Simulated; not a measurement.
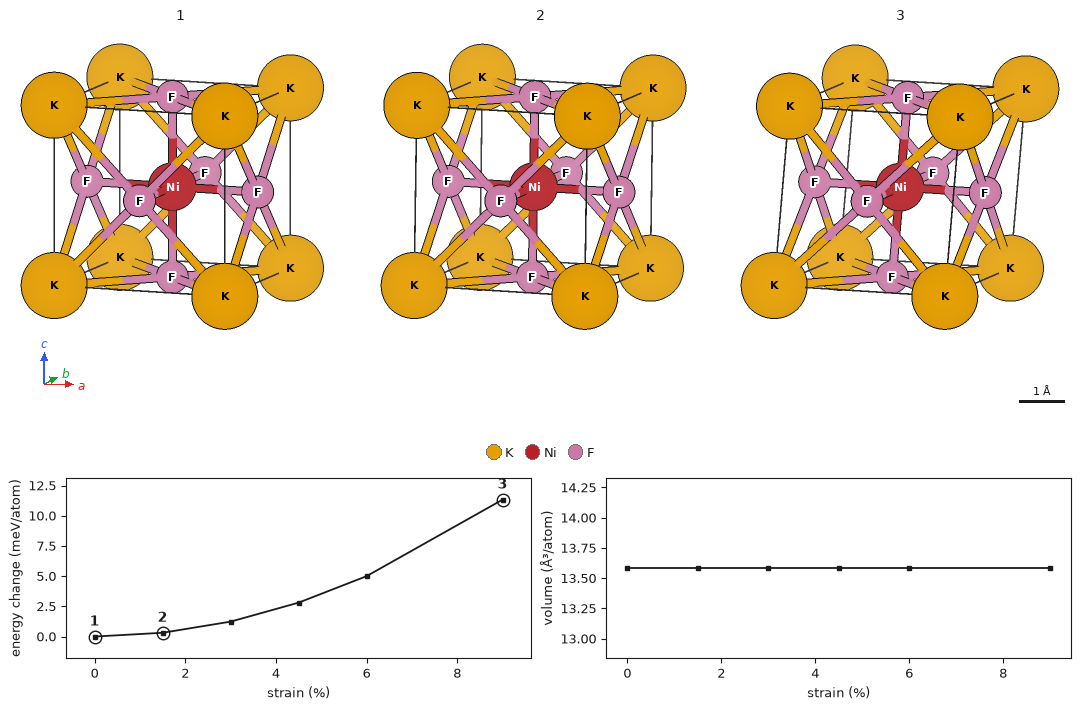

Members of a series of calculations on solid KNiF3 (set up in Pm-3m), marked on the first curve. A ball-and-stick model of the cell of the calculation, seen slightly off an axis.

All numbers below come from DFT PBE, scalar-relativistic, plane waves, PAW. Settings: plane-wave cutoff 420 eV; k-point mesh 8 × 8 × 8; occupations gaussian; smearing width 0.02 eV; collinear spin.

> Which kind of strain is it, and how does the structure respond?

Shear of c along a, cell held, atoms relaxed. 1 (strain 0.0 %): energy change 0.0 meV/atom, volume 13.58 Å³ per atom. 2 (strain 1.5 %): energy change 0.3 meV/atom, volume 13.58 Å³ per atom. 3 (strain 9.0 %): energy change 11.3 meV/atom, volume 13.58 Å³ per atom. The rest compares 1 with 3. The drawn cell changes at constant volume: a = b unchanged at 4.080 Å, c 4.080 → 4.096 Å (+0.4 %), β 90.0° → 84.9°. Among the bonded contacts that change: F–K 2.885 → 2.758 to 3.018 Å, F–Ni 2.040 → 2.040 to 2.048 Å.

Timing: 6 of the runs behind this (PBE single point; inputs of 5 atoms) took 9.7 to 56 s of wall time each (median 50 s), on one thread of Intel Xeon 6975P-C (Granite Rapids). The hosts were shared, so the times are rough. The program was a development build.
